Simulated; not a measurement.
**Field-gradient calculation of Zr₇PO₁₆ (charge +1) (part 2 of 2)**

Continued. System: Zr₇PO₁₆ (defect cell, 24 atoms in the cell, total charge +1). Method: DFT, PBE, plane-wave PAW, default files, scalar-relativistic, no spin polarisation; cutoff 420 eV, 3×3×3 k-mesh, Fermi–Dirac smearing of 0.01 eV. The structure derives from an entry of the Crystallography Open Database. It belongs to a series of runs on one base structure; here: P on a Zr site, charge +1, host positions.

Geometry of the input (Å; fractional positions):
```
0.0000  5.0700  5.0700
5.0700  0.0000  5.0700
5.0700  5.0700  0.0000
P  0.0000  0.0000  0.0000
Zr -0.0000  0.0000  0.5000
Zr -0.0000  0.5000  0.0000
Zr -0.0000  0.5000  0.5000
Zr 0.5000  -0.0000  0.0000
Zr 0.5000  0.0000  0.5000
Zr 0.5000  0.5000  0.0000
Zr 0.5000  0.5000  0.5000
O  0.1250  0.1250  0.1250
O  0.1250  0.1250  0.6250
O  0.1250  0.6250  0.1250
O  0.1250  0.6250  0.6250
O  0.6250  0.1250  0.1250
O  0.6250  0.1250  0.6250
O  0.6250  0.6250  0.1250
O  0.6250  0.6250  0.6250
O  0.3750  0.3750  0.3750
O  0.3750  0.3750  0.8750
O  0.3750  0.8750  0.3750
O  0.3750  0.8750  0.8750
O  0.8750  0.3750  0.3750
O  0.8750  0.3750  0.8750
O  0.8750  0.8750  0.3750
O  0.8750  0.8750  0.8750
```

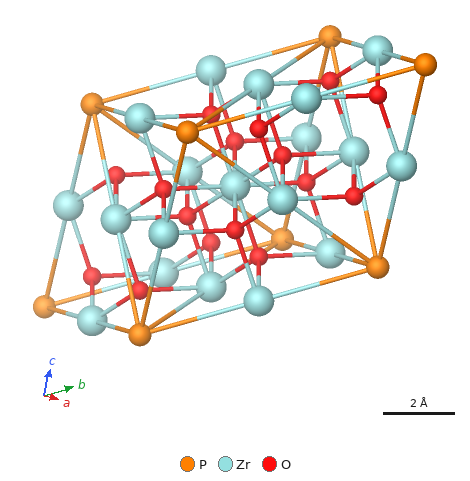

The structure as given in the input (ball-and-stick view of the cell of the calculation, seen slightly off an axis).

## Output, continued
```
--- PAW observables at the nuclei: V_zz in 10²¹ V/m², potentials from the cell's mean, atoms counted from 1 ---
  atom   1  P  V_zz =    +0.000000   η = 0.0000   by run symmetry: forbidden
            electrostatic potential = -1493.514631 V   contact ρ = 16032.094121 e/Å³
  atom   2  Zr V_zz =    -1.319555   η = 0.3899   by run symmetry: allowed   C_q = +5.6156 MHz
            electrostatic potential = -5925.993577 V   contact ρ = 490526.539653 e/Å³
  atom   3  Zr V_zz =    -1.319555   η = 0.3899   by run symmetry: allowed   C_q = +5.6156 MHz
            electrostatic potential = -5925.993577 V   contact ρ = 490526.539653 e/Å³
  atom   4  Zr V_zz =    -1.319555   η = 0.3899   by run symmetry: allowed   C_q = +5.6156 MHz
            electrostatic potential = -5925.993577 V   contact ρ = 490526.539653 e/Å³
  atom   5  Zr V_zz =    -1.319555   η = 0.3899   by run symmetry: allowed   C_q = +5.6156 MHz
            electrostatic potential = -5925.993577 V   contact ρ = 490526.539653 e/Å³
  atom   6  Zr V_zz =    -1.319555   η = 0.3899   by run symmetry: allowed   C_q = +5.6156 MHz
            electrostatic potential = -5925.993577 V   contact ρ = 490526.539653 e/Å³
  atom   7  Zr V_zz =    -1.319555   η = 0.3899   by run symmetry: allowed   C_q = +5.6156 MHz
            electrostatic potential = -5925.993577 V   contact ρ = 490526.539653 e/Å³
  atom   8  Zr V_zz =    +0.000000   η = 0.0000   by run symmetry: forbidden   C_q = -0.0000 MHz
            electrostatic potential = -5925.789704 V   contact ρ = 490525.224511 e/Å³
  atom   9  O  V_zz =    +8.293159   η = 0.0000   by run symmetry: allowed   C_q = -5.1295 MHz
            electrostatic potential = -628.156772 V   contact ρ = 2158.373451 e/Å³
  atom  10  O  V_zz =    +8.293159   η = 0.0000   by run symmetry: allowed   C_q = -5.1295 MHz
            electrostatic potential = -628.156772 V   contact ρ = 2158.373451 e/Å³
  atom  11  O  V_zz =    +8.293159   η = 0.0000   by run symmetry: allowed   C_q = -5.1295 MHz
            electrostatic potential = -628.156772 V   contact ρ = 2158.373451 e/Å³
  atom  12  O  V_zz =    +1.808603   η = 0.0000   by run symmetry: allowed   C_q = -1.1187 MHz
            electrostatic potential = -628.383866 V   contact ρ = 2156.917209 e/Å³
  atom  13  O  V_zz =    +8.293159   η = 0.0000   by run symmetry: allowed   C_q = -5.1295 MHz
            electrostatic potential = -628.156772 V   contact ρ = 2158.373451 e/Å³
  atom  14  O  V_zz =    +1.808603   η = 0.0000   by run symmetry: allowed   C_q = -1.1187 MHz
            electrostatic potential = -628.383866 V   contact ρ = 2156.917209 e/Å³
  atom  15  O  V_zz =    +1.808603   η = 0.0000   by run symmetry: allowed   C_q = -1.1187 MHz
            electrostatic potential = -628.383866 V   contact ρ = 2156.917209 e/Å³
  atom  16  O  V_zz =    +1.808603   η = 0.0000   by run symmetry: allowed   C_q = -1.1187 MHz
            electrostatic potential = -628.383866 V   contact ρ = 2156.917209 e/Å³
  atom  17  O  V_zz =    +1.808603   η = 0.0000   by run symmetry: allowed   C_q = -1.1187 MHz
            electrostatic potential = -628.383866 V   contact ρ = 2156.917209 e/Å³
  atom  18  O  V_zz =    +1.808603   η = 0.0000   by run symmetry: allowed   C_q = -1.1187 MHz
            electrostatic potential = -628.383866 V   contact ρ = 2156.917209 e/Å³
  atom  19  O  V_zz =    +1.808603   η = 0.0000   by run symmetry: allowed   C_q = -1.1187 MHz
            electrostatic potential = -628.383866 V   contact ρ = 2156.917209 e/Å³
  atom  20  O  V_zz =    +8.293159   η = 0.0000   by run symmetry: allowed   C_q = -5.1295 MHz
            electrostatic potential = -628.156772 V   contact ρ = 2158.373451 e/Å³
  atom  21  O  V_zz =    +1.808603   η = 0.0000   by run symmetry: allowed   C_q = -1.1187 MHz
            electrostatic potential = -628.383866 V   contact ρ = 2156.917209 e/Å³
  atom  22  O  V_zz =    +8.293159   η = 0.0000   by run symmetry: allowed   C_q = -5.1295 MHz
            electrostatic potential = -628.156772 V   contact ρ = 2158.373451 e/Å³
  atom  23  O  V_zz =    +8.293159   η = 0.0000   by run symmetry: allowed   C_q = -5.1295 MHz
            electrostatic potential = -628.156772 V   contact ρ = 2158.373451 e/Å³
  atom  24  O  V_zz =    +8.293159   η = 0.0000   by run symmetry: allowed   C_q = -5.1295 MHz
            electrostatic potential = -628.156772 V   contact ρ = 2158.373451 e/Å³
--- Band table (eV) ---
  k-point 0: bands = ["-36.4184", "-36.3135", "-36.2840", "-36.2840", "-36.2840", "-36.2674", "-36.2674", "-14.9616", "-14.9616", "-14.9616", "-14.9168", "-14.7241", "-14.7241", "-14.7241", "-14.3614", "-14.3614", "-14.3614", "-14.3275", "-14.3275", "-14.3275", "-14.2579", "-14.2579", "-14.2149", "-14.2149", "-14.2149", "-14.1995", "-14.1995", "-14.1995", "-6.9092", "-5.9267", "-5.6830", "-5.6830", "-5.6830", "-5.2674", "-5.2674", "-5.2674", "-4.8641", "-4.8641", "-4.8641", "-4.4699", "-4.4699", "-4.4699", "-4.4137", "-4.0785", "1.9245", "5.8201", "5.8201", "6.4390", "6.4390", "6.4390", "6.7390", "6.9018", "6.9018", "6.9018", "7.3572", "7.3572", "7.3572", "7.5640", "7.5640", "7.7176", "7.7176", "7.7176", "8.4998", "8.4998", "8.4998", "8.8708", "8.8708", "8.8708", "9.0687", "9.1367", "9.1367", "9.1367", "9.5843", "9.5843", "9.5843", "9.9338", "9.9338", "10.0151", "10.0151", "10.0151", "10.0672", "10.0672", "10.0672", "10.3725", "10.3725", "10.3725", "10.9967", "10.9967", "10.9967", "11.3991", "11.5643", "11.5643", "11.6128", "15.1962", "15.1962", "15.5703", "15.5703", "15.7886", "15.7886", "15.7886", "15.8516", "15.8516", "15.8516", "16.1625", "16.2332", "16.2332", "16.3804", "16.3804", "16.3804", "16.5471", "17.6671", "17.6671", "17.6671", "17.9092", "18.2736", "18.2736"]
  k-point 1: bands = ["-36.4167", "-36.3071", "-36.2922", "-36.2799", "-36.2799", "-36.2715", "-36.2715", "-14.8785", "-14.8785", "-14.8552", "-14.8328", "-14.6811", "-14.6407", "-14.6407", "-14.4658", "-14.4067", "-14.4067", "-14.3785", "-14.3602", "-14.3602", "-14.3402", "-14.3402", "-14.3017", "-14.2414", "-14.2367", "-14.2367", "-14.2118", "-14.2118", "-6.5555", "-5.9140", "-5.6182", "-5.4480", "-5.4480", "-5.2875", "-5.1510", "-5.1510", "-5.0019", "-5.0019", "-4.7923", "-4.6602", "-4.6602", "-4.6206", "-4.5915", "-4.3243", "2.0826", "5.9969", "6.2817", "6.2817", "6.5101", "6.5101", "6.7252", "6.7252", "7.0491", "7.2802", "7.2941", "7.2941", "7.3697", "7.3697", "7.6149", "7.9049", "7.9334", "7.9334", "8.1325", "8.1325", "8.1814", "8.3289", "8.3289", "8.3482", "9.0424", "9.2742", "9.2742", "9.6440", "9.8757", "9.8824", "9.8824", "10.0060", "10.0788", "10.0788", "10.0932", "10.1665", "10.1665", "10.2181", "10.3118", "10.3118", "10.4837", "10.4837", "10.5763", "10.6044", "10.6044", "11.0002", "11.0002", "11.0865", "11.7637", "14.9026", "15.3732", "15.3732", "15.7607", "15.7607", "15.8311", "15.8311", "15.9503", "15.9503", "16.0053", "16.1346", "16.1346", "16.2484", "16.4037", "16.5898", "16.5898", "16.8186", "17.9609", "17.9609", "17.9731", "18.0503", "18.4681", "18.5291"]
  k-point 2: bands = ["-36.4161", "-36.3056", "-36.2841", "-36.2841", "-36.2841", "-36.2777", "-36.2673", "-14.8317", "-14.8317", "-14.8012", "-14.7890", "-14.6652", "-14.6479", "-14.6479", "-14.4556", "-14.4549", "-14.4549", "-14.4058", "-14.3822", "-14.3454", "-14.3454", "-14.3305", "-14.3040", "-14.3040", "-14.2583", "-14.2351", "-14.2351", "-14.2153", "-6.4230", "-5.6585", "-5.5820", "-5.5820", "-5.4065", "-5.3571", "-5.1731", "-5.1731", "-5.0115", "-4.8247", "-4.7847", "-4.7847", "-4.6884", "-4.6884", "-4.6773", "-4.4209", "2.1233", "6.0432", "6.1518", "6.1518", "6.3905", "6.7370", "6.7687", "6.7687", "7.0925", "7.2141", "7.4273", "7.4273", "7.5091", "7.6469", "7.7019", "7.7265", "7.8743", "8.0604", "8.0604", "8.3622", "8.3622", "8.5771", "8.6079", "8.6079", "8.8290", "9.0601", "9.0601", "9.2514", "9.2860", "9.4869", "9.4869", "9.5012", "9.5168", "9.7943", "9.7943", "9.9349", "10.1601", "10.2208", "10.5021", "10.5834", "10.5834", "10.7701", "10.8965", "10.8965", "11.0325", "11.0325", "11.4230", "11.4507", "11.5705", "15.0804", "15.3647", "15.3647", "15.5066", "15.6907", "15.6907", "15.7438", "15.8228", "15.8819", "16.0019", "16.0999", "16.2982", "16.3184", "16.4483", "16.7278", "16.7278", "17.0755", "17.8735", "17.8735", "18.0640", "18.2624", "18.5184", "18.5184"]
  k-point 3: bands = ["-36.4155", "-36.2977", "-36.2967", "-36.2835", "-36.2799", "-36.2741", "-36.2715", "-14.7897", "-14.7488", "-14.7482", "-14.7128", "-14.6701", "-14.6075", "-14.5809", "-14.5721", "-14.5645", "-14.5165", "-14.4145", "-14.4113", "-14.3772", "-14.3296", "-14.3133", "-14.3089", "-14.2907", "-14.2834", "-14.2640", "-14.2491", "-14.2234", "-6.1158", "-5.8072", "-5.7851", "-5.3815", "-5.3477", "-5.1865", "-5.0791", "-5.0769", "-5.0707", "-4.8978", "-4.8768", "-4.8152", "-4.7680", "-4.7495", "-4.7102", "-4.5816", "2.1789", "5.9155", "6.0477", "6.1569", "6.8477", "6.9446", "7.0377", "7.0679", "7.1003", "7.1687", "7.2048", "7.3177", "7.4980", "7.5050", "7.5503", "7.7463", "7.7652", "8.0501", "8.1634", "8.1682", "8.2530", "8.3940", "8.3954", "8.6521", "8.7365", "8.8868", "9.1384", "9.1433", "9.1922", "9.2700", "9.5515", "9.6890", "9.8539", "9.9433", "10.1134", "10.1313", "10.2665", "10.4573", "10.4785", "10.6513", "10.6856", "10.6955", "10.7268", "10.8294", "10.9117", "10.9356", "10.9996", "11.1047", "11.7382", "14.8931", "15.0270", "15.3376", "15.6615", "15.8011", "15.8481", "15.8732", "15.9363", "16.0254", "16.0500", "16.0574", "16.3074", "16.3129", "16.3994", "16.8086", "16.8198", "16.9262", "18.0430", "18.1476", "18.1956", "18.4157", "18.5456", "18.5909"]
--- Löwdin populations: 24 sites ---
  site symbol       q [e]
     0      P      3.5846
     1     Zr     10.4801
     2     Zr     10.4801
     3     Zr     10.4801
     4     Zr     10.4801
     5     Zr     10.4801
     6     Zr     10.4801
     7     Zr     10.4862
     8      O      6.6271
     9      O      6.6271
    10      O      6.6271
    11      O      6.6496
    12      O      6.6271
    13      O      6.6496
    14      O      6.6496
    15      O      6.6496
    16      O      6.6496
    17      O      6.6496
    18      O      6.6496
    19      O      6.6271
    20      O      6.6496
    21      O      6.6271
    22      O      6.6271
    23      O      6.6271
  spilling = 0.004540 (of n_electrons = 184.000000)
```

## File populations.tsv
```
# site	symbol	l	j	q
# orbitals = lowdin
# n_electrons = 184.000000
# spilling = 0.004540
0	P	0_3S	-	1.524341
0	P	1_3P	-	2.060308
1	Zr	0_4S	-	1.954786
1	Zr	0_5S	-	0.415980
1	Zr	1_4P	-	5.984595
1	Zr	2_4D	-	2.124698
2	Zr	0_4S	-	1.954786
2	Zr	0_5S	-	0.415980
2	Zr	1_4P	-	5.984595
2	Zr	2_4D	-	2.124698
3	Zr	0_4S	-	1.954786
3	Zr	0_5S	-	0.415980
3	Zr	1_4P	-	5.984595
3	Zr	2_4D	-	2.124698
4	Zr	0_4S	-	1.954786
4	Zr	0_5S	-	0.415980
4	Zr	1_4P	-	5.984595
4	Zr	2_4D	-	2.124698
5	Zr	0_4S	-	1.954786
5	Zr	0_5S	-	0.415980
5	Zr	1_4P	-	5.984595
5	Zr	2_4D	-	2.124698
6	Zr	0_4S	-	1.954786
6	Zr	0_5S	-	0.415980
6	Zr	1_4P	-	5.984595
6	Zr	2_4D	-	2.124698
7	Zr	0_4S	-	1.951184
7	Zr	0_5S	-	0.408998
7	Zr	1_4P	-	5.980307
7	Zr	2_4D	-	2.145720
8	O	0_2S	-	1.756550
8	O	1_2P	-	4.870519
9	O	0_2S	-	1.756550
9	O	1_2P	-	4.870519
10	O	0_2S	-	1.756550
10	O	1_2P	-	4.870519
11	O	0_2S	-	1.718530
11	O	1_2P	-	4.931090
12	O	0_2S	-	1.756550
12	O	1_2P	-	4.870519
13	O	0_2S	-	1.718530
13	O	1_2P	-	4.931090
14	O	0_2S	-	1.718530
14	O	1_2P	-	4.931090
15	O	0_2S	-	1.718530
15	O	1_2P	-	4.931090
16	O	0_2S	-	1.718530
16	O	1_2P	-	4.931090
17	O	0_2S	-	1.718530
17	O	1_2P	-	4.931090
18	O	0_2S	-	1.718530
18	O	1_2P	-	4.931090
19	O	0_2S	-	1.756550
19	O	1_2P	-	4.870519
20	O	0_2S	-	1.718530
20	O	1_2P	-	4.931090
21	O	0_2S	-	1.756550
21	O	1_2P	-	4.870519
22	O	0_2S	-	1.756550
22	O	1_2P	-	4.870519
23	O	0_2S	-	1.756550
23	O	1_2P	-	4.870519
```

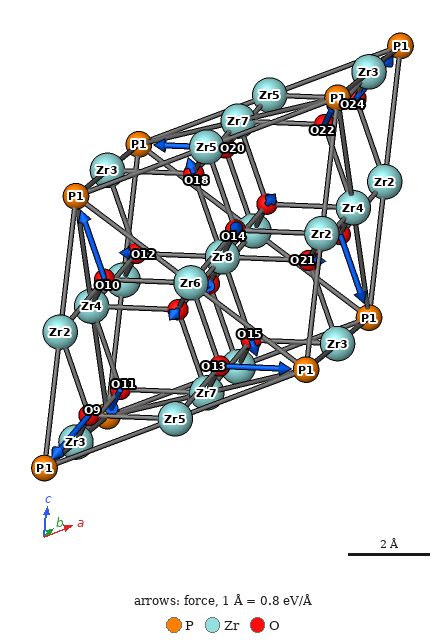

Forces on the atoms as blue arrows (ball-and-stick view of the cell of the calculation, seen slightly off an axis; atoms are numbered from 1 in the order of the input). The largest act on O9, O10, O11, O13, O20, O22 and 2 more (1.47 eV/Å). The geometry is not a stationary point of this energy.

## Key numbers

| quantity | value |
| --- | --- |
| outcome | converged |
| electrons treated | 184 |
| free energy | −39163.8489 eV |
| Fermi energy | 11.558 eV |
| pressure | 4.93 GPa |
| field gradient V_zz (10²¹ V/m²) | P 0.0000, Zr −1.32, Zr −1.32, Zr −1.32, Zr −1.32, Zr −1.32, Zr −1.32, Zr 0.0000 (the first 8 of 24 sites) |
| largest force (length of the vector) | 1.473 eV/Å |
| hardware | 1 thread of Arm Neoverse V1, 24 GiB of memory available, shared host |
| wall time | 20 s |
| peak memory | 0.63 GiB |

## Notes

Warnings of the run: the field gradients leave out spin–orbit coupling.
